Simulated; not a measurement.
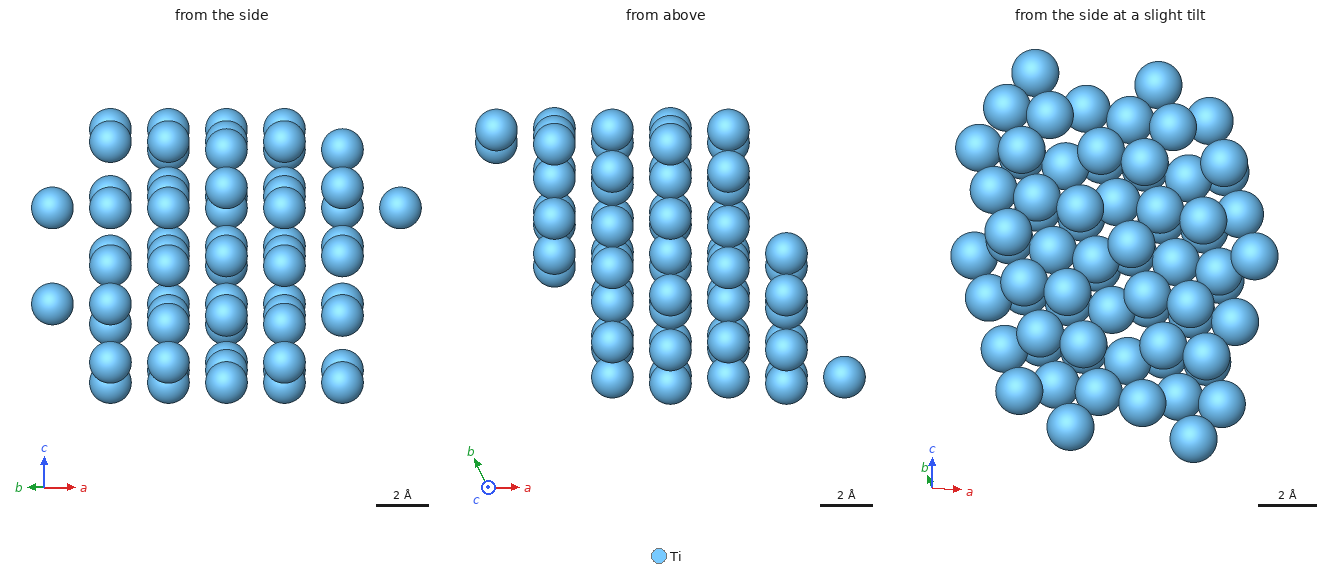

A spheres-only picture of a periodic slab, seen from the side, from above and from the side at a slight tilt. The surface normal points up in side views; the vacuum is left out. 2×2 cells are drawn in the plane, with atoms at the edges repeated.

The cell holds 15 Ti. The slab was cut from bulk Ti (P6/mmm).

> How far does the slab extend along the normal?

About 10 Å from the lowest to the highest atom.

> Index the surface.

(1 0 1).

The numbers come from DFT PBEsol, scalar-relativistic, plane waves, PAW, using a cutoff energy of 420 eV, a 9×7×1 mesh of k-points, Gaussian smearing of 0.1 eV, no spin polarisation.

> Predict the work functions of both surfaces.

4.05 eV on both faces.

Source of the structure: a structure based on an entry of the Materials Project, from which, or from its relaxed cell, a slab was cut. The atoms were relaxed in a fixed cell with DFT PBEsol, scalar-relativistic, plane waves, PAW.

The PBEsol relaxation behind this (15 atoms in its input) took 29 min of wall time on 2 threads of Intel Xeon at 2.5 GHz (Skylake/Cascade Lake), with a peak memory of 1.9 GiB. The host was shared, so the time is rough. The program was a development build.
